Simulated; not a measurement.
ZnS (2 atoms in the cell), run with an electronic-structure code.

```
crystal:
  lattice:
    - [0.0, 2.7214810267, 2.7214810267]
    - [2.7214810267, 0.0, 2.7214810267]
    - [2.7214810267, 2.7214810267, 0.0]
  atoms:
    - { symbol: Zn, position: [0.25, 0.25, 0.25] }
    - { symbol: S, position: [0.0, 0.0, 0.0] }
basis:
  ecutwfc: 500
kpoints:
  mp_grid: { grid: [10, 10, 10] }
hamiltonian:
  xc: r2scan
  hubbard: { sites: [{ species: S, l: p, u_eff: 20.0 }] }
scf:
  occupations: { method: gaussian, width: 0.02 }
  max_iter: 75
output:
  forces: true
  eigenvalues: true
  stress: true
```

Command:
```bash
dft run input.yaml --threads 1 --pin off --max-ram 2560MiB --backend cpu --events-out ev --progress --plain --runs-dir out
```

**What does the convergence history look like?**

Converged, in 8 iterations. The residual falls almost steadily, with no more than small rises or pauses. The input holds a fault (an enormous or negative U). The SCF closed all the same, which doesn't make the results meaningful for the real system.

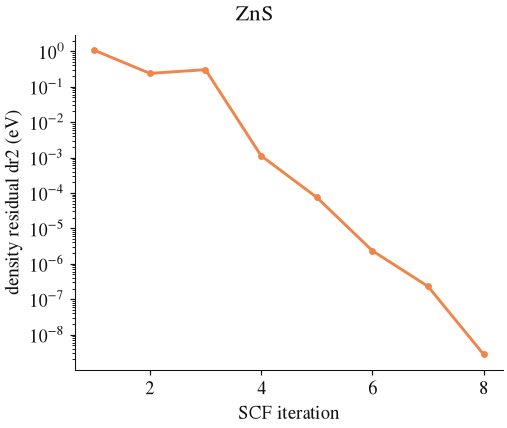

SCF iterations of a calculation: density residual dr2.
